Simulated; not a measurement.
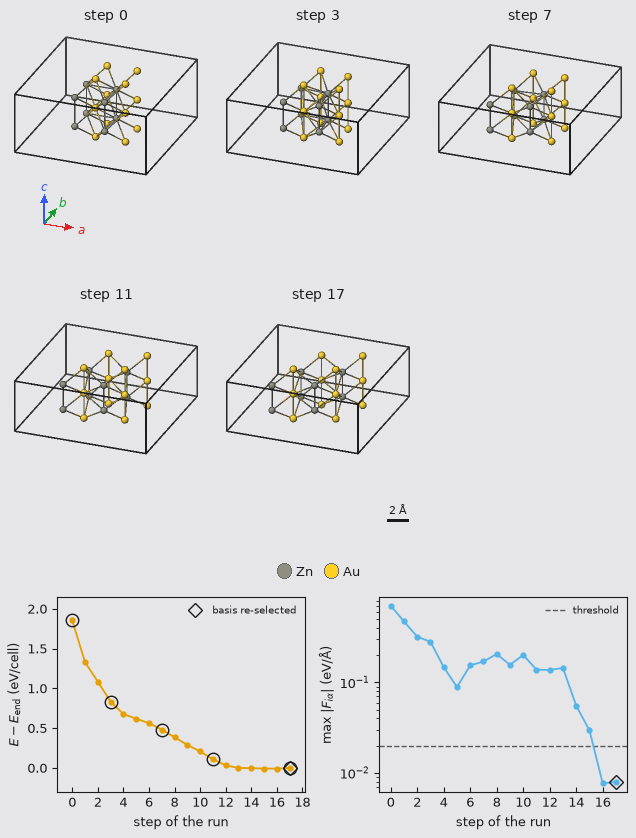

Frames of a relaxation of a wire of composition ZnAu, marked on the history of the run. A ball-and-stick model of the 2 repeat of the cell, with the vacuum cut short, seen from a free direction.

Case: wire along [0 0 1], 8 atoms a period.

The calculation used DFT PBE, scalar-relativistic, plane waves, PAW. Settings: plane-wave cutoff 420 eV; k-point mesh 1 × 1 × 10; occupations gaussian; smearing width 0.05 eV; no spin polarisation; cell relaxed at fixed a, b, alpha, beta, gamma; force threshold 0.02 eV/Å; at most 45 steps.

Question: Describe the path.

Answer: The largest move relative to the structure's centre is that of a Zn atom, 1.59 Å. By element the largest moves are Zn 1.59 Å, Au 1.54 Å. Along the periodic axis the drawn cell goes c 6.373 → 5.434 Å (−14.7 %). Near-neighbour distances that change, for instance: Au–Zn 2.760 → 5.485 Å, Zn–Zn 3.187 → 4.107 Å, Zn–Zn 3.187 → 2.717 Å, Au–Au 3.187 → 2.717 Å. Near contacts open: Au–Zn (2.76 → 5.49 Å). Among the angles between lasting bonds that change: Zn–Au–Zn 180.0° → 108.2°, Au–Zn–Au 180.0° → 112.5°, Au–Zn–Au 70.5° → 105.0°. Over 16 accepted moves (17 points after the start) the energy falls by 1.854 eV per cell of the calculation. The largest force component goes from 0.71 to 0.008 eV/Å. The SCF was repeated once at an unchanged geometry on a basis and grid sized afresh for the cell, which shifted the energy by 7.9 meV per cell of the calculation at most. Energy changes below include the shifts from bases selected anew. From step 0 to 3: an Au atom moves most (0.42 Å), energy −1.021 eV per cell of the calculation. From step 3 to 7: a Zn atom moves most (0.57 Å), energy −0.351 eV per cell of the calculation. From step 7 to 11: a Zn atom moves most (0.75 Å), energy −0.371 eV per cell of the calculation. From step 11 to 17: Zn and Au atoms move most (0.38 Å), energy −0.111 eV per cell of the calculation.

```tsv
step	E − E(0), meV/atom	largest force component, eV/Å	note
0	0.00	0.7079	
1	-65.59	0.4738	
2	-96.14	0.3209	
3	-127.67	0.2823	
4	-147.01	0.1479	
5	-154.33	0.0889	
6	-161.30	0.1544	
7	-171.50	0.1707	
8	-183.43	0.2062	
9	-195.43	0.1567	
10	-205.84	0.2017	
11	-217.93	0.1384	
12	-227.65	0.1373	
13	-231.63	0.1447	
14	-232.09	0.0553	
15	-232.59	0.0294	
16	-232.76	0.0076	
17	-231.77	0.0080	same geometry, new basis
```

Limits of the set-up: the k-point mesh may be coarse for a cell with partly filled bands.

Time and hardware: the PBE cell relaxation behind this (8 atoms in its input) took 3.1 min (wall time) on 4 threads of Arm Neoverse V2, with a peak memory of 1.3 GiB. Command: `dft run input.yaml --threads 4 --pin off --max-ram 9216MiB --backend cpu --events-out ev --progress --plain --runs-dir out`. The host was shared, and the program was a development build.
